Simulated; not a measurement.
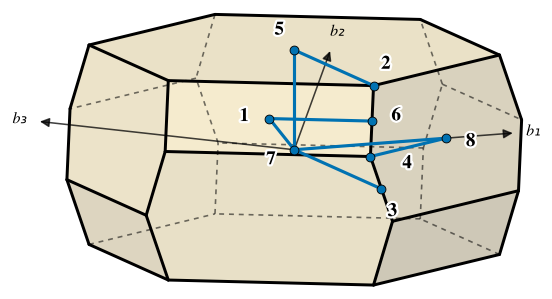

Crystal: Ga2AsP, coordinates from a relaxation with DFT, PBEsol, plane waves, PAW. The first Brillouin zone of a rhombohedral lattice (hR; extended symbol hR1) is drawn with its special points numbered. All values are computed from the atomic coordinates in the standard setting (tolerance 0.002 Å).

a = 3.924 Å, b = 3.924 Å, c = 19.209 Å, α = 90.00°, β = 90.00°, γ = 120.00°.

Labels and path follow the convention of Hinuma et al. (2017), as computed by seekpath; the arrows show the directions of the reciprocal primitive vectors b₁, b₂, b₃, in which coordinates are given.

Q: Which special point is each number?

A:
```tsv
no.	label	coordinates
1	F	(1/2, 0, 1/2)
2	H₂	(0.812, 0.188, 1/2)
3	S₀	(0.344, −0.344, 0)
4	H₀	(1/2, −0.188, 0.188)
5	T	(1/2, 1/2, 1/2)
6	S₂	(0.656, 0, 0.344)
7	Γ	(0, 0, 0)
8	L	(1/2, 0, 0)
```

Time and hardware: the PBEsol relaxation behind this (4 atoms in its input) took 9.5 s of wall time on 2 threads of AMD EPYC 7R13 (Zen 3), with a peak memory of 0.53 GiB. The host was shared with other jobs. The program was a development build.
